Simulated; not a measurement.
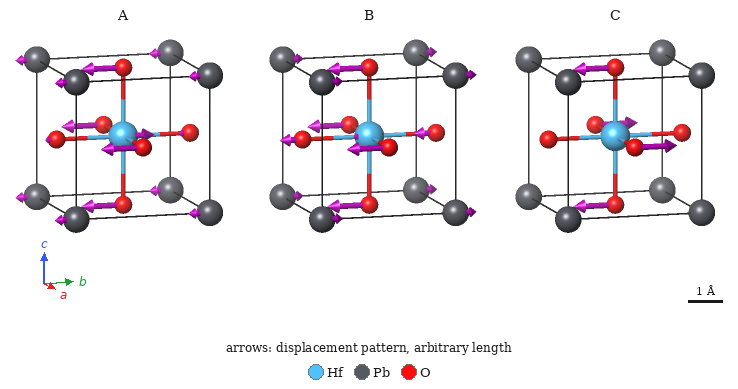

Modes of crystalline HfPbO3, space group Pm-3m (No. 221), at the zone centre (one member of each degenerate set). The purple arrows are the displacements of the atoms (eigenvector over the root of the mass), of arbitrary overall length and sign. The picture is a ball-and-stick view of the cell of the calculation, seen slightly off an axis. Only the shorter bonds are drawn.

All numbers below come from DFT PBEsol, scalar-relativistic, plane waves, PAW.

Frequencies are those without the non-analytic (LO–TO) term.

Question: Which are infrared-active and which Raman-active?

Answer: A is T₁u, infrared-active by symmetry (141 cm⁻¹). B is T₁u, infrared-active by symmetry (119i cm⁻¹). C is T₂u, silent by symmetry (neither infrared- nor Raman-active) (109 cm⁻¹). The crystal has a centre of inversion, so no mode is both.

The PBEsol phonon run behind this took 5.6 min (wall time) on 2 threads of Arm Neoverse N1, with a peak memory of 2 GiB. The host was shared, so the time is rough. The program was a development build.
